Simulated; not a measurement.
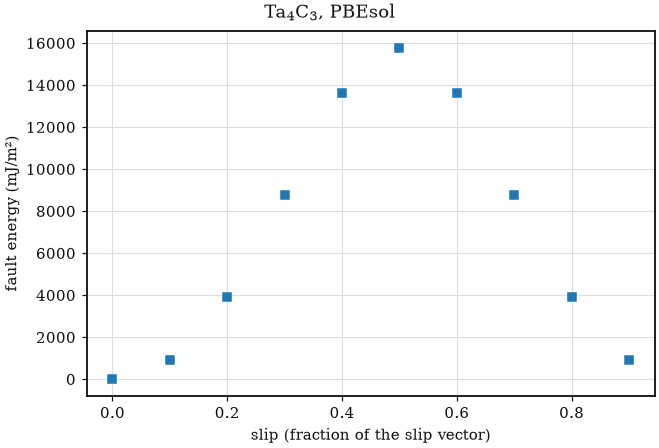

The figure shows the fault energy against slip for Ta₄C₃, space group R3m (No. 160).

Starting cell:
```
CELL_PARAMETERS angstrom
-3.10327 0.00000 0.00000
-1.55164 -2.68751 0.00000
1.55164 0.89584 10.16451
ATOMIC_POSITIONS crystal
Ta 0.37337 0.37337 0.18937
Ta 0.62446 0.62446 0.94263
Ta 0.20962 0.20962 0.69810
Ta 0.79440 0.79440 0.45244
C 0.50259 0.50259 0.57703
C 0.99602 0.99602 0.05730
C 0.08454 0.08454 0.32287
```

How it was computed, with an electronic-structure code: rigid slide of a crystal across a plane by tilting cell vector c, one fault a cell, unrelaxed, by plane-wave density functional theory with PAW datasets, free energies less that of the undisturbed cell; scalar-relativistic. Level: PBEsol, no spin polarisation.

| setting | value |
| --- | --- |
| wave cutoff | 420 eV |
| k mesh | 14×14×4 |
| occupations | Gaussian |
| smearing width | 0.15 eV |
| k shift | (0, 0, 0) (mesh steps) |
| start | relaxed |
| height of the cut | 0 (fraction of cell vector c) |
| slip vector | (1, 0) (multiples of cell vectors a and b) |

The points at slip 0.6, 0.7, 0.8 and 0.9 follow from computed ones by symmetry.

From this curve and the settings, what does the calculation give for the shear traction at the same points?

The shear traction goes from 0 GPa at slip 0.0 to −61 GPa at 0.9, not monotonically, with a high of 170 GPa at 0.3 and a low of −170 GPa at 0.7.

| slip (fraction of the slip vector) | shear traction (GPa) |
| --- | --- |
| 0.0 | 0 |
| 0.1 | 61 |
| 0.2 | 131 |
| 0.3 | 170 |
| 0.4 | 128 |
| 0.5 | 0 |
| 0.6 | −128 |
| 0.7 | −170 |
| 0.8 | −131 |
| 0.9 | −61 |

Note: atoms far too close at some points of the scan.

Timing: 6 of the runs behind this (PBEsol single point; inputs of 7 atoms) took 16 to 36 s of wall time each (median 27 s), on 2 threads of Intel Xeon Platinum 8581C (Emerald Rapids). Launch command: `dft run input.yaml --threads 2 --pin off --max-ram 5120MiB --backend cpu --events-out ev --progress --plain --runs-dir out`. The hosts were shared, so the times are rough. The program was a development build.
